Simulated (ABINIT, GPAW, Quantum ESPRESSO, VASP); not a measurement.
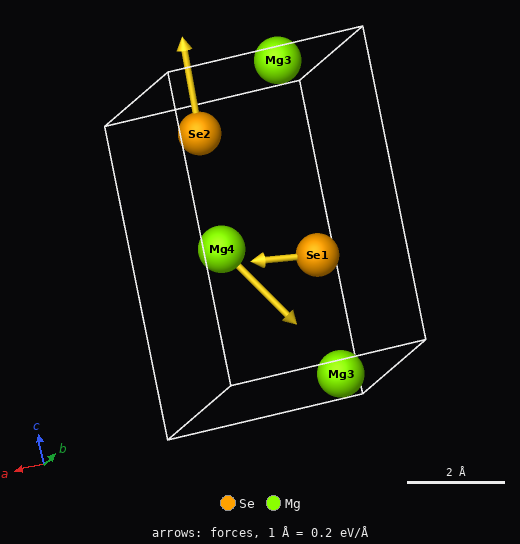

MgSe (4 atoms) with its atoms moved off their places at random, by some hundredths of an ångström. The arrows are the forces from GPAW (PAW data 1.2.1). The parent cell is a structure listed in the Materials Project. It needn't be the stable form of this composition.

```
Se Mg
1.0
     4.22147    0.00000    0.00000
    -2.11073    3.65590    0.00000
     0.00000    0.00000    6.81672
Se Mg
2 2
Direct
  0.32686 0.66897 0.37520
  0.65941 0.32376 0.87127
  0.32781 0.66311 0.99735
  0.67157 0.34118 0.50094
```

The same cell was run in four programs or potential sets. Alike in all runs: functional PBE; k mesh 7 × 7 × 4 on the run's cell of 4 atoms; occupations fermi-dirac, width 0.05 eV; no spin polarisation; no spin-orbit coupling. The table gives the size of the force on each atom, with the net force on the cell removed.

```tsv
program	force on Se1 (eV/Å)	force on Se2 (eV/Å)	force on Mg3 (eV/Å)	force on Mg4 (eV/Å)
GPAW (PAW data 1.2.1)	0.207	0.332	0.110	0.353
ABINIT (JTH PAW PBE v2.0)	?	?	?	?
Quantum ESPRESSO (SSSP 1.3 efficiency)	0.205	0.330	0.109	0.350
VASP (PBE potentials, release 64 Se, Mg)	0.206	0.331	0.109	0.352
```

**What does ABINIT (JTH PAW PBE v2.0) give?**

0.206 eV/Å on Se1, 0.333 eV/Å on Se2, 0.109 eV/Å on Mg3 and 0.349 eV/Å on Mg4. The medians of the other rows are 0.206, 0.331, 0.109, 0.352 eV/Å.

**How well do the programs agree?**

The force on Mg4, the largest, spans 0.349 to 0.353 eV/Å. Against the median force vectors, the rows deviate by 0.001 eV/Å rms or less as a rule, and ABINIT (JTH PAW PBE v2.0) most, by 0.009 eV/Å. With one functional throughout, the spread comes from potentials, basis sets and numerical settings. Deviations count direction as well as size.

Wall-clock times with 4 atoms in the input: PBE single point in Quantum ESPRESSO, 2.2 min on one thread. The hosts were shared, so the times are rough. The version of Quantum ESPRESSO was 7.5.
